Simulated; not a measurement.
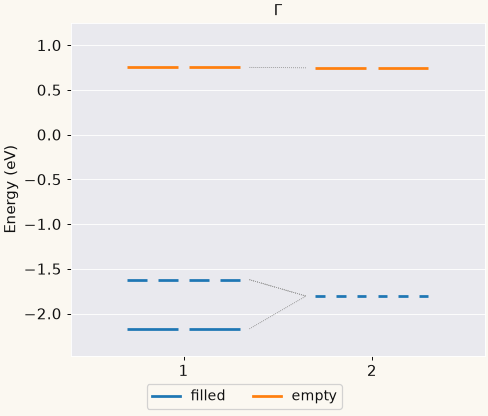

Levels at Γ, each bar one state with spin counted. Zero is the valence top without spin-orbit coupling, and the two sets are aligned on the mean of the six top valence states at Γ.

System: rocksalt AgBr, space group Fm-3m (No. 225), 2 atoms in the primitive cell; cubic a = 5.772 Å. Run without spin-orbit coupling: PBE, all-electron LAPW, 7×7×7 k mesh, Fermi-Dirac smearing of 0.02 eV. Run with it: PBE, all-electron LAPW, 7×7×7 k mesh, Fermi-Dirac smearing of 0.02 eV. Neither carries moments.

Which column includes spin-orbit coupling?

Column 1: it splits levels that are degenerate in column 2.

How does spin-orbit coupling split the valence top at Γ?

The threefold valence top at Γ (six states with spin) splits into a fourfold level on top and a twofold one 0.55 eV below it, the split-off level.

What happens to the direct gaps?

The vertical gap goes from 2.55 to 2.37 eV at Γ. A third of the splitting is 0.18 eV, which accounts for the change at Γ: the fourfold level rises by about that much.

LDA, GGA and most meta-GGA functionals understate gaps.

Time and hardware: of two timed runs behind this (inputs of 2 atoms), the shorter took 16 s of wall time and the longer 36 s, on one thread of Arm Neoverse V1 or Intel Xeon 6975P-C (Granite Rapids). The hosts were shared, and the program was a development build.
